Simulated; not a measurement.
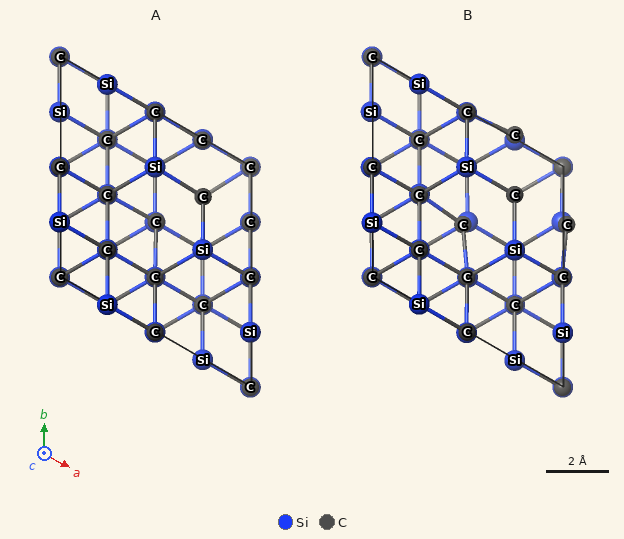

Two geometries of a defect cell of composition Si$_{15}$C$_{16}$, drawn at one scale. One is the start of a relaxation, the other its converged end. A ball-and-stick model of the cell of the calculation (origin shifted), seen along the c axis.

Method: DFT PBEsol, scalar-relativistic, plane waves, PAW. Set-up: plane-wave cutoff 420 eV; k-point mesh 2 × 2 × 2; occupations gaussian; smearing width 0.02 eV; mesh shifted by (0.5, 0.5, 0.5); collinear spin; atoms relaxed in a fixed cell; force threshold 0.03 eV/Å; at most 40 steps.

Which one is relaxed?

Answer. Structure B is the relaxed one. After 3 geometry steps the energy has fallen by 0.676 eV per cell of the calculation. The largest force component goes from 2 to 0.015 eV/Å. The largest move is that of a C atom, 0.20 Å along [−1 −1 −1]. Largest moves by element: C 0.20 Å, Si 0.02 Å. The lattice vectors keep their values. Some distances before and after: C–Si 1.924 → 1.848 Å, C–Si 1.899 → 1.848 Å, C–Si 1.811 → 1.847 Å, C–Si 1.865 → 1.848 Å. Bond angles that change, for instance: Si–C–Si 107.2° → 114.3°, C–Si–C 110.7° → 103.8°, C–Si–C 110.0° → 103.7°. The run took 18 s on 8 threads of INTEL(R) XEON(R) PLATINUM 8581C CPU @ 2.30GHz (Emerald Rapids), on a shared host, peak memory 1.5 GiB.

Limits of the set-up: the k-point mesh may be coarse for a cell with partly filled bands; the periodic images lie only 7.5 Å apart, so the values are limited by the cell's size.
